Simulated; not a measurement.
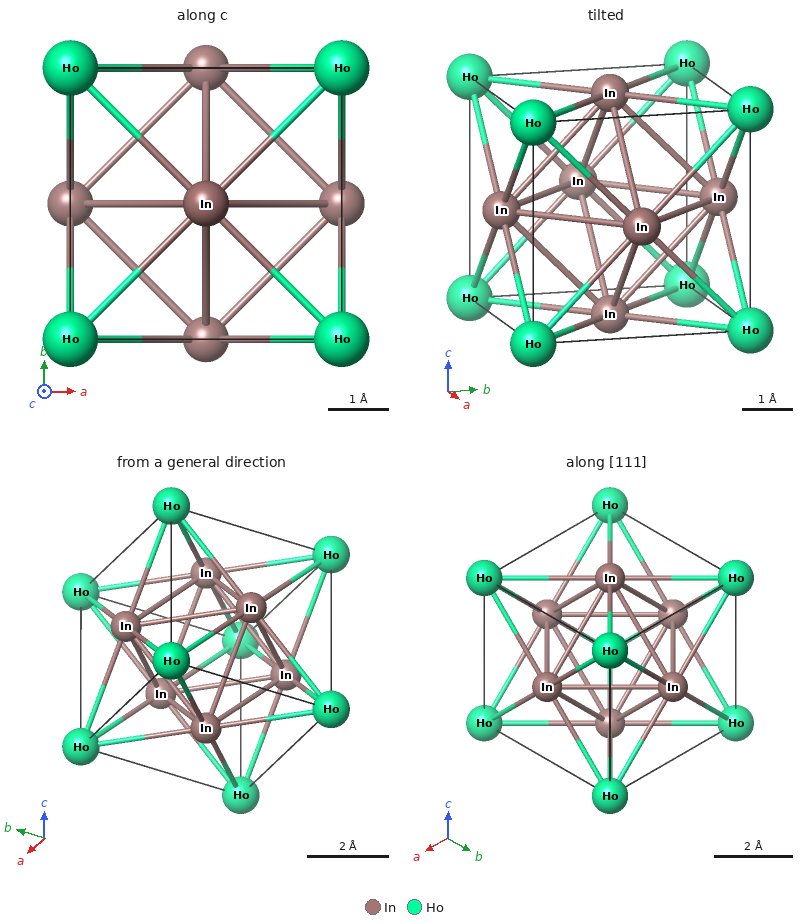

Crystal structure, ball-and-stick style, seen along the c axis, slightly off an axis, from a general direction and along [111]. The conventional unit cell is drawn as a box.

Cell parameters: a = 4.573 Å, b = 4.573 Å, c = 4.573 Å, α = 90.00°, β = 90.00°, γ = 90.00°.

Bonds shown: Ho–In up to 3.62 Å, In–In up to 3.46 Å (cut-off distances).

What composition does the cell have?

Answer. HoIn3. The cell holds 1 Ho, 3 In, counting shared atoms by their share.

Which space group does it belong to?

Answer. Pm-3m (No. 221), with In on 3c and Ho on 1a.

What is the name of this structure type?

Answer. Cu₃Au (L1₂) type.

Describe the connectivity.

Answer. The bonds build a three-dimensional framework.

Where the cell comes from: a structure as deposited in the Crystallography Open Database, scaled to 100.2 % of the listed volume. No relaxation was applied. It was the input of a calculation with the program.

The run behind this (8 atoms in its input) took 4.6 min on 2 threads (processor not recorded). The program was a development build.
